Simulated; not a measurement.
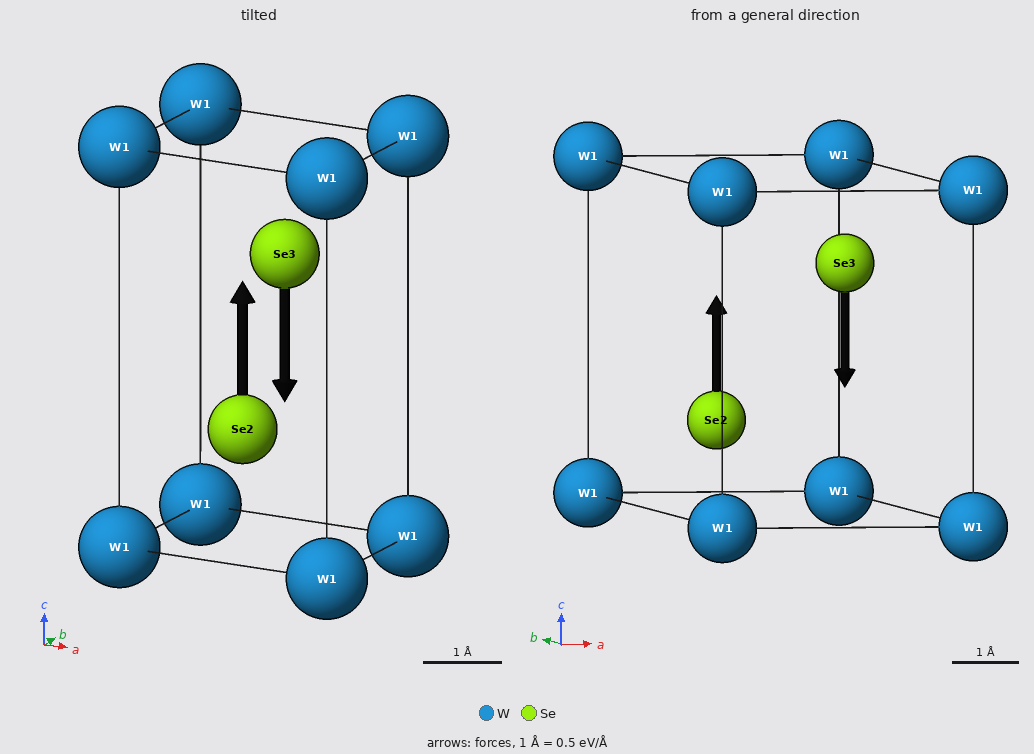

The image is a spheres-only drawing of a crystal, viewed slightly off an axis and from a general direction. The lines enclose the simulation cell; boundary atoms appear with their images. The arrows are the computed forces on the atoms.

System: WSe2. Computational set-up: DFT PBEsol, scalar-relativistic, plane waves, PAW, plane waves up to 420 eV, k-grid 12×12×8, Gaussian smearing of 0.1 eV, no spin polarisation.

Q: Are the atoms in equilibrium?

A: No. The atoms still feel forces of up to about 0.76 eV/Å, far above a usual threshold of 0.01 to 0.03 eV/Å.

Q: Where does the largest force act?

A: Se2 and Se3, about 0.76 eV/Å.

Origin of the cell: a structure as deposited in the Crystallography Open Database, with elements exchanged, so it need not be a known form of the compound. The cell was then strained or its atoms displaced on purpose. It was the input of a calculation with the program.

Time and hardware: the PBEsol single point behind this (3 atoms in its input) took 23 s (wall time) on one thread (processor not recorded). The command was `dft run input.yaml --threads 1 --pin off --max-ram 1331MiB --backend cpu --events-out ev --progress --plain --runs-dir out`. The program was a development build.
